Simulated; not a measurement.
Consider Ni.

Input

```
crystal:
  lattice:
    - [0.0, 1.7490803739, 1.7490803739]
    - [1.7490803739, 0.0, 1.7490803739]
    - [1.7490803739, 1.7490803739, 0.0]
  atoms:
    - { symbol: Ni, position: [0.0, 0.0, 0.0], spin: 1.0 }
hamiltonian:
  xc: pbesol
  pseudopotentials: { kind: paw }
magnetization:
  spin_polarized: true
kpoints:
  mp_grid: { grid: [13, 13, 13] }
scf:
  occupations: { method: fermi_dirac, width: 0.05 }
output:
  forces: true
  stress: true
  eigenvalues: true
  write_density: true
  write_potential: true
  elf: true
  volumetric_format: npy
```

Command:

```sh
dft run input.yaml --threads 2 --pin off --max-ram 5632MiB --backend cpu --events-out ev --progress --plain --runs-dir out
```

Below, planes, directions and counts refer to the conventional cell (a = 3.50 Å, b = 3.50 Å, c = 3.50 Å, α = 90.00°, β = 90.00°, γ = 90.00°).

Space group Fm-3m; a cell that goes back to a database of computed crystals (as listed there, or changed since), not necessarily the ambient phase; computed pressure about −7 GPa in this cell; spin-polarised.

All numbers below come from Kohn-Sham DFT of a periodic cell, PBEsol, built-in PAW.

Question: What can the converged valence pseudo-density, electron localisation function and spin density tell about the bonding?

Answer: Ni–Ni (2.47 Å): ρ at the midpoint is about 0.33 e/Å³; the ELF is about 0.25 at the midpoint (no localised pair shows between them).
The largest spin moments sit on Ni: +0.7 μB (×4) in one cell of 4 atoms: parallel main moments, as the calculation's own cell holds one site of this kind. The cell of the calculation (1 atoms) carries 0.6 μB of net spin moment.

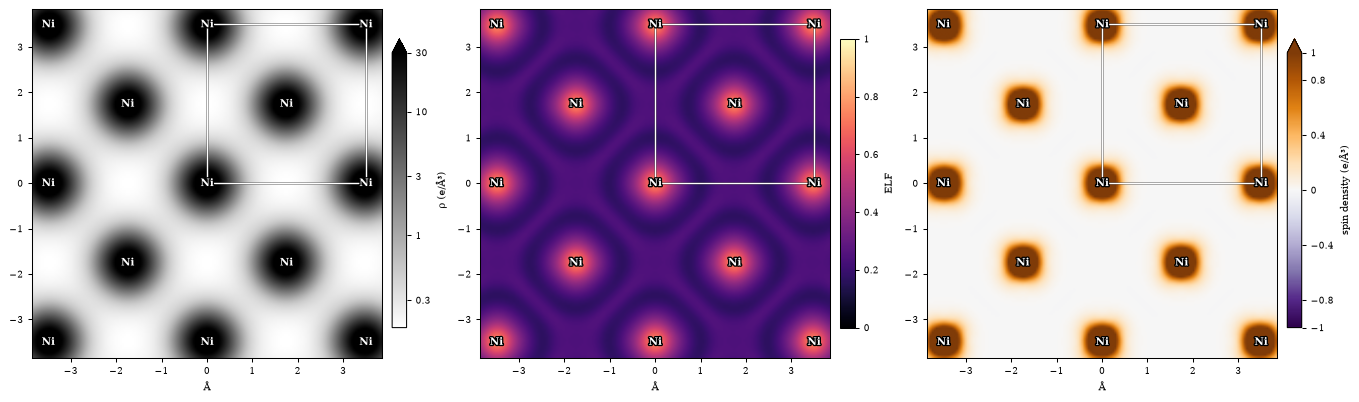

Computed valence pseudo-density, electron localisation function and spin density on the (010) plane of the conventional cell, in this order. 

In a PAW calculation such maps are meaningful between the atoms, not at the nuclei.
